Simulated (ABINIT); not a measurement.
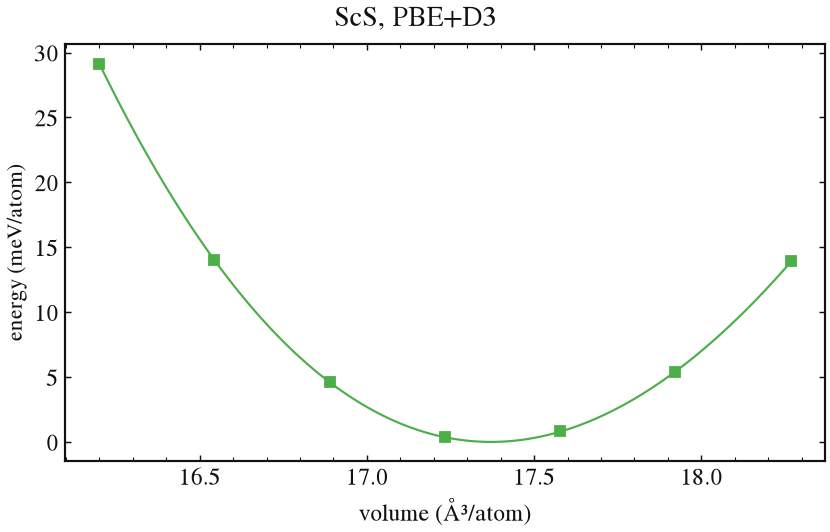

The figure shows the energy against volume for ScS, space group Fm-3m (No. 225).

Starting cell:
```cif
data_structure
_symmetry_space_group_name_H-M 'P 1'
_symmetry_Int_Tables_number 1
_cell_length_a 3.6529
_cell_length_b 3.6529
_cell_length_c 3.6529
_cell_angle_alpha 60.000
_cell_angle_beta 60.000
_cell_angle_gamma 60.000
_cell_volume 34.47
loop_
_atom_site_label
_atom_site_type_symbol
_atom_site_fract_x
_atom_site_fract_y
_atom_site_fract_z
_atom_site_occupancy
Sc1 Sc 0.50000 0.50000 0.50000 1
S1 S 0.00000 0.00000 0.00000 1
```

How it was computed, with ABINIT 10.8.3: plane-wave DFT, no spin polarisation; energies at scaled volumes of the given cell, shape and fractions fixed, counted from the fit's minimum, third-order Birch-Murnaghan fit. Level: PBE with D3.

- k mesh: 9×9×9
- occupations: Fermi–Dirac
- smearing width: 0.05 eV
- potentials: JTH PAW PBE v2.0
- wave cutoff: 544.2 eV
- program settings: ecut fine grid 1088.46 eV

From this curve and the settings, what does the calculation give for the pressure at the same points?

The pressure falls from 8.40 GPa at volume 16.20 Å³/atom to −4.80 GPa at 18.27 Å³/atom, and changes sign near 17.36 Å³/atom.

```json
{"volume (Å³/atom)": "16.20", "pressure (GPa)": "8.40"}
{"volume (Å³/atom)": "16.54", "pressure (GPa)": "5.57"}
{"volume (Å³/atom)": "16.89", "pressure (GPa)": "3.02"}
{"volume (Å³/atom)": "17.23", "pressure (GPa)": "0.76"}
{"volume (Å³/atom)": "17.58", "pressure (GPa)": "-1.29"}
{"volume (Å³/atom)": "17.92", "pressure (GPa)": "-3.13"}
{"volume (Å³/atom)": "18.27", "pressure (GPa)": "-4.80"}
```

Limits of the calculation: pressures at fixed basis lie under the slope of the energies.

Run time: the PBE+D3 equation of state behind this (2 atoms in its input) needed 88 s (wall time) on one thread of Arm Neoverse V2. Launch command: `abinit run.abi > log 2>&1`. The host was shared with other jobs, which can slow a run.
